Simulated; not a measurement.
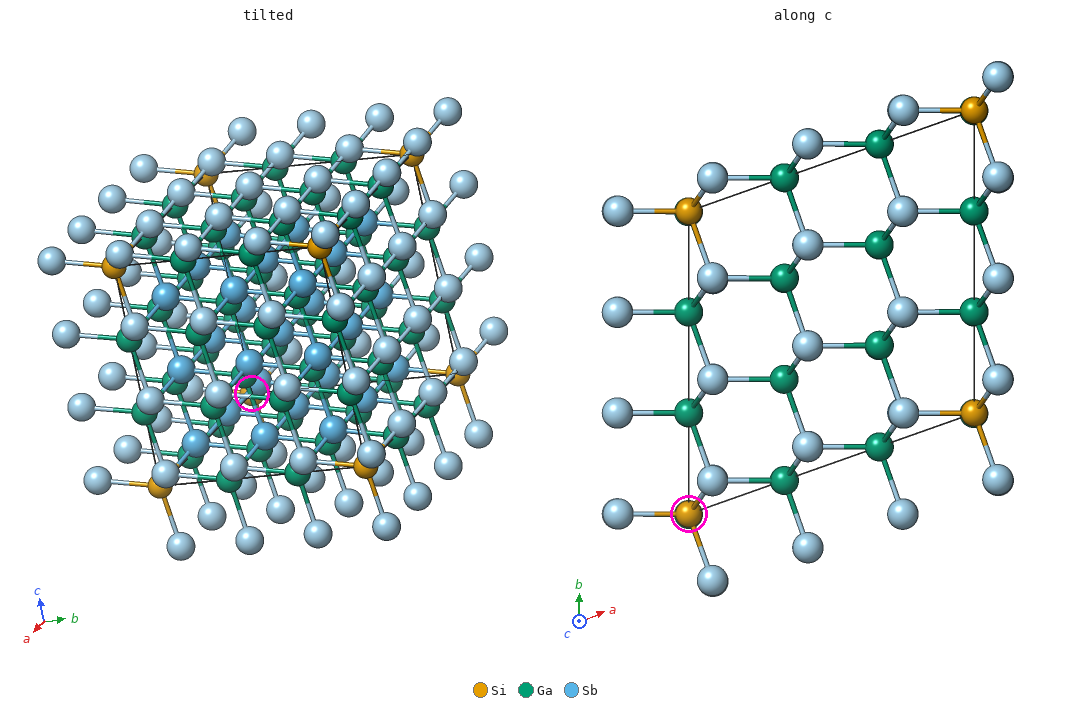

View slightly off an axis and along the c axis, drawn as a ball-and-stick model. The box is the simulation cell; atoms on or close to its faces, edges and corners are drawn wherever they repeat. Neighbours across the faces are drawn wherever a bond reaches them, in fainter colours.

Sticks mark Ga–Sb up to 3.33 Å, Sb–Si up to 2.90 Å (cut-off distances).

The composition is Ga$_{26}$SiSb$_{27}$.

### What are the neighbours of Ga?

Each Ga has four Sb in a tetrahedral arrangement.

### What extended units do the bonds make?

The bonds build a three-dimensional framework.

### Coordination numbers?

Counting the bonds as drawn, the numbers of neighbours are Sb 4.

It goes back to a structure as deposited in the Crystallography Open Database, repeated into a supercell with a point defect put in. The atoms were relaxed in a fixed cell with the program, DFT, PBE, plane-wave PAW, scalar-relativistic.

Time and hardware: a run of the calculation behind this (54 atoms in its input) took 3.6 min on 4 threads of Arm Neoverse V2, with a peak memory of 4.7 GiB. The host was shared with other jobs. The program was a development build.
